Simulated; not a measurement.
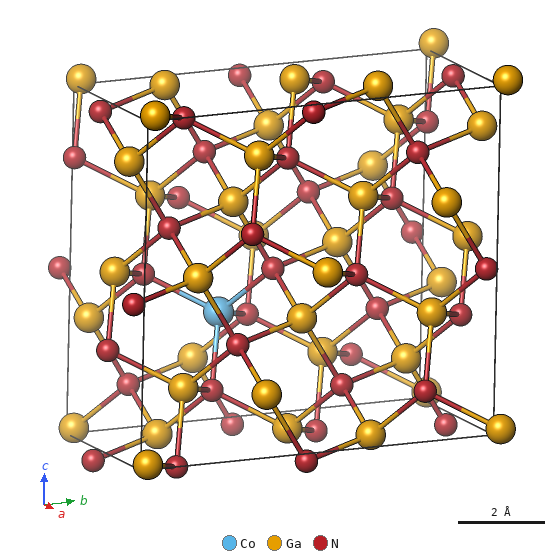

The figure gives a ball-and-stick picture of the atoms, viewed slightly off an axis. Lines trace the edges of the supercell. The host is GaN, in a cell of 48 sites, and the cell is neutral.

### Which defect is modelled here, and what are its neighbours?

Cobalt on a gallium site (a substitutional impurity). It is bonded to four N in a tetrahedral arrangement at about 2.0 Å.

Electronic-structure method: DFT PBE, scalar-relativistic, plane waves, PAW. Parameters: a 420 eV plane-wave basis, a 2×2×2 mesh of k-points, Gaussian smearing of 0.01 eV, collinear spins.

### Is the defect spin-polarised?

Yes, 4.0 μB in the cell.

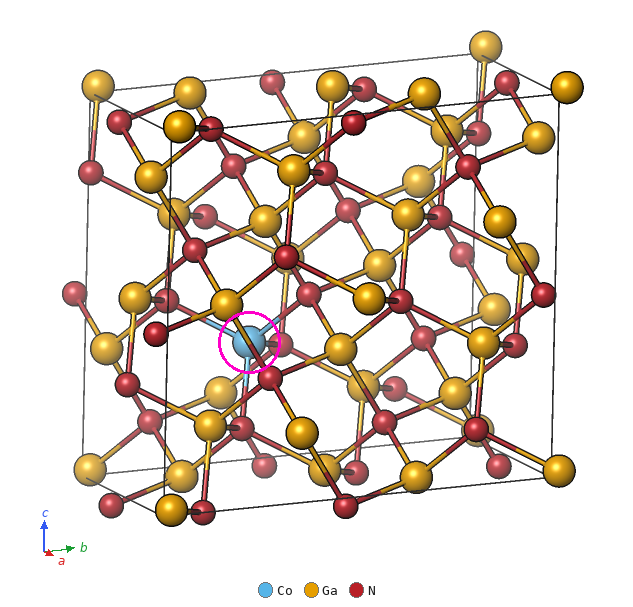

The same cell with a ring at the defect's site.

The atoms were relaxed in the host's cell with the program, DFT PBE, scalar-relativistic, plane waves, PAW.

A run of the PBE relaxation behind this (48 atoms in its input) took 2.9 min of wall time on 4 threads of Arm Neoverse V1, with a peak memory of 3.1 GiB. The machine was shared, so the time is rough. The program was a development build.
